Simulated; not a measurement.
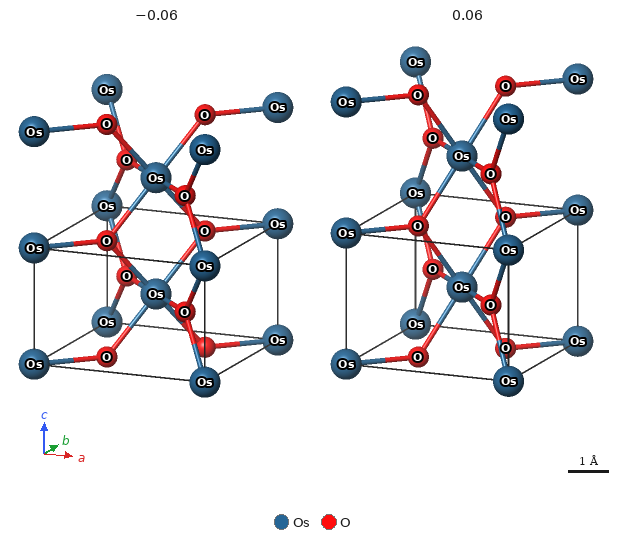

Crystalline OsO₂ (set up in P4_2/mnm), under uniaxial strain along c (a, b and atoms relaxed), with energies (extrapolated to zero smearing) counted from the relaxed crystal, which is the row at zero. The picture shows the first and the last member. The picture is a ball-and-stick view of the cell of the calculation, repeated 1 × 1 × 2 with one cell outlined, seen slightly off an axis.

Computed with an electronic-structure code: DFT PBE, scalar-relativistic, plane waves, PAW. (plane-wave cutoff 420 eV; k-point mesh 8 × 8 × 12; occupations gaussian; smearing width 0.1 eV; no spin polarisation; force threshold 0.008 eV/Å)

| strain | energy (meV/atom) | a (Å) | c (Å) |
| --- | --- | --- | --- |
| −0.06 | 41.49 | 4.660 | 3.013 |
| −0.04 | 24.25 | 4.588 | 3.077 |
| −0.02 | 6.51 | 4.544 | 3.141 |
| 0.0 | 0.00 | 4.509 | 3.206 |
| 0.02 | 6.38 | 4.479 | 3.270 |
| 0.04 | ? | ? | ? |
| 0.06 | 57.47 | 4.431 | 3.398 |

> Fill in the missing row.

A parabola through three neighbouring rows (0.0, 0.02, 0.06) gives, with Lagrange weights, (−0.3333)(0.00) + (1.0000)(6.38) + (0.3333)(57.47) = 25.53 meV/atom. The calculation gives 25.68 meV/atom (a = 4.453 Å, c = 3.334 Å). The estimate is 0.15 meV/atom too low. From the first member to the last: O–Os 2.009 → 2.069 Å, O–Os 1.966 → 1.952 Å.

The whole series:

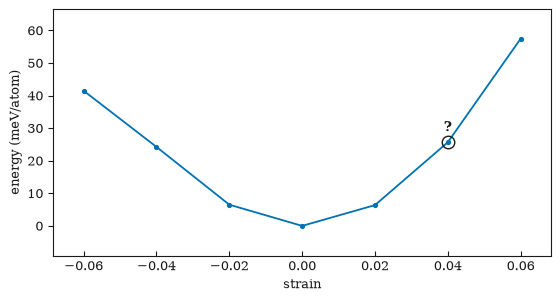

Wall-clock times with 6 atoms in the input, where recorded: PBE single point, 8.1 s on one thread of Arm Neoverse V2; PBE cell relaxation (6 runs), 83 s to 1.9 min each on one thread of Arm Neoverse V1. Launch command: `dft run input.yaml --threads 1 --pin off --max-ram 2560MiB --backend cpu --events-out ev --progress --plain --runs-dir out`. Each time covers all that its run computed. The hosts were shared with other jobs. The program was a development build.
